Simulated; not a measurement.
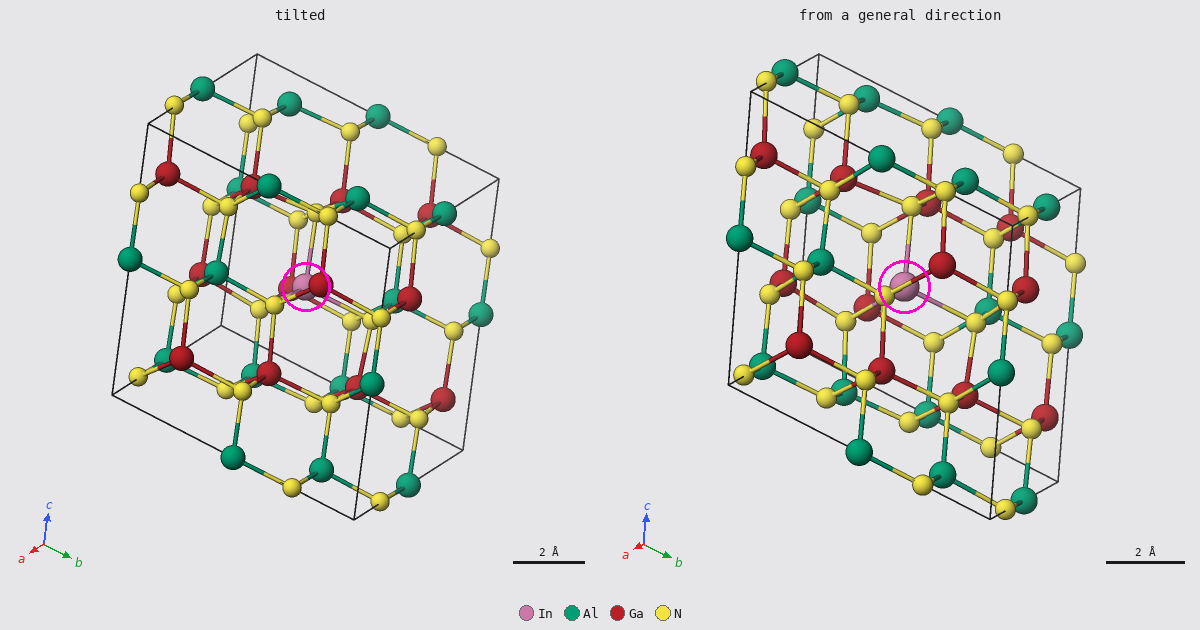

Crystal structure, ball-and-stick style, seen slightly off an axis and from a general direction. Lines trace the edges of the supercell. The host is AlGaN2, in a cell of 32 sites, and the cell carries a charge of +1. A ring marks the defect's site.

How does this supercell depart from the perfect host?

Indium on an aluminium site (a substitutional impurity). It is bonded to four N in a tetrahedral arrangement at about 2.1 Å.

Run with DFT PBE, scalar-relativistic, plane waves, PAW and these settings: an energy cutoff of 420 eV, the zone sampled with 2×2×2 points, Gaussian smearing of 0.01 eV, collinear spins.

Is there a net moment in the defective cell?

Yes, a net moment of 1.0 μB per cell in this solution.

The atoms were relaxed in the host's cell with DFT PBE, scalar-relativistic, plane waves, PAW.

The PBE relaxation behind this (32 atoms in its input) took 2.2 min of wall time on 4 threads of Arm Neoverse N1, with a peak memory of 1.4 GiB. The machine was shared, and the program was a development build.
